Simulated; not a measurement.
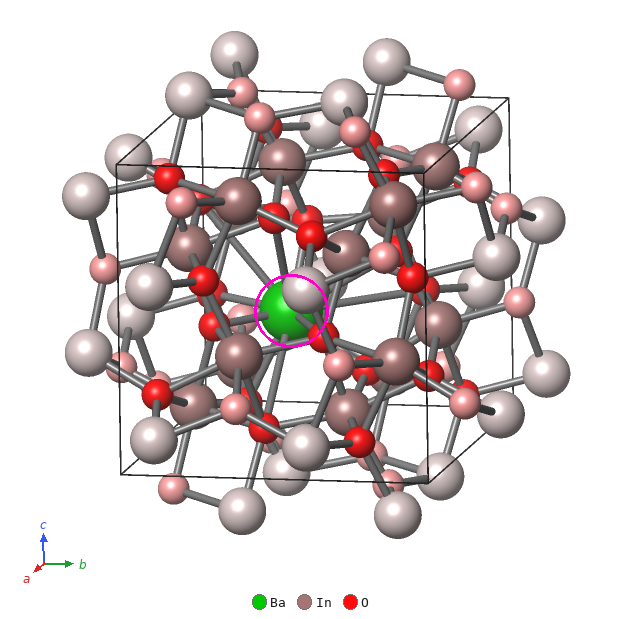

The crystal in a ball-and-stick representation, seen slightly off an axis. The box is the simulation cell; atoms on or close to its faces, edges and corners are drawn wherever they repeat. Atoms just outside the outline that bond to atoms inside are added, in fainter colours.

The cell is given by a = 7.97 Å, b = 7.97 Å, c = 7.97 Å, α = 87.00°, β = 87.00°, γ = 87.00°.

Treated as bonds: Ba–O up to 3.65 Å, In–O up to 2.65 Å (cut-off distances).

The composition is BaIn$_{15}$O$_{24}$.

Identify the Bravais lattice.

Answer. Rhombohedral (trigonal R) lattice; the crystal system is trigonal.

How many neighbours does In have, and of what kind?

Answer. Six O at about 2.1 to 2.4 Å.

In how many dimensions do the bonds extend?

Answer. The bonds build a three-dimensional framework.

The structure comes from a structure as deposited in the Crystallography Open Database, repeated into a supercell with a point defect put in. The atoms were relaxed in a fixed cell with DFT, PBE, plane-wave PAW, scalar-relativistic.

At this level of theory the cell isn't at rest (compressed, at 12 GPa), so its distances can differ from those at equilibrium, the more so the softer the solid.

Cost: the run behind this (40 atoms in its input) took 4.5 min of wall time on one thread of Intel Xeon 6975P-C (Granite Rapids), with a peak memory of 1.4 GiB. Command: `dft run input.yaml --threads 1 --pin off --max-ram 3072MiB --backend cpu --events-out ev --progress --plain --runs-dir out`. The host was shared, and the program was a development build.
